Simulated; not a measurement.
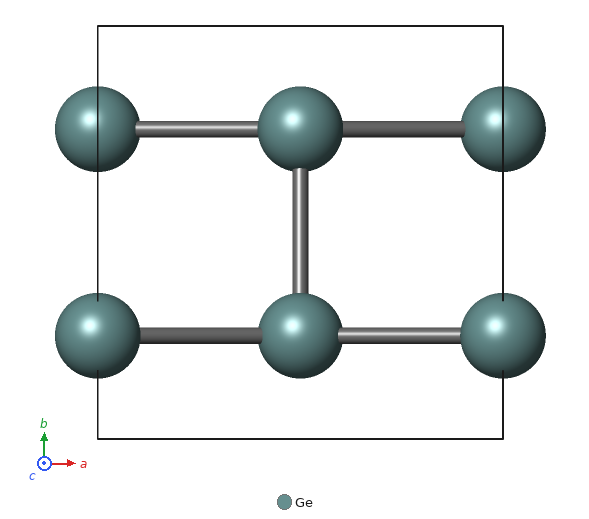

View along the c axis, drawn as a ball-and-stick model. Lines trace the edges of the conventional unit cell.

Lattice parameters: a = 5.035 Å, b = 5.132 Å, c = 2.840 Å, α = 90.00°, β = 90.00°, γ = 90.00°.

Contacts drawn as bonds: Ge–Ge up to 2.93 Å (cut-off distances).

Q: Give the number of atoms in the outlined cell.

A: 4 (germanium), counting shared atoms by their share.

Q: Lattice type?

A: Body-centred orthorhombic.

Q: How do the bonded atoms link up through the crystal?

A: The bonds build a three-dimensional framework.

It goes back to a structure listed in the Materials Project. The geometry is the end of a relaxation with DFT PBEsol, scalar-relativistic, plane waves, PAW.

The PBEsol cell relaxation behind this (4 atoms in its input) needed 6.7 min on 2 threads of Intel Xeon Platinum 8488C (Sapphire Rapids), with a peak memory of 1.3 GiB. The host was shared, and the program was a development build.
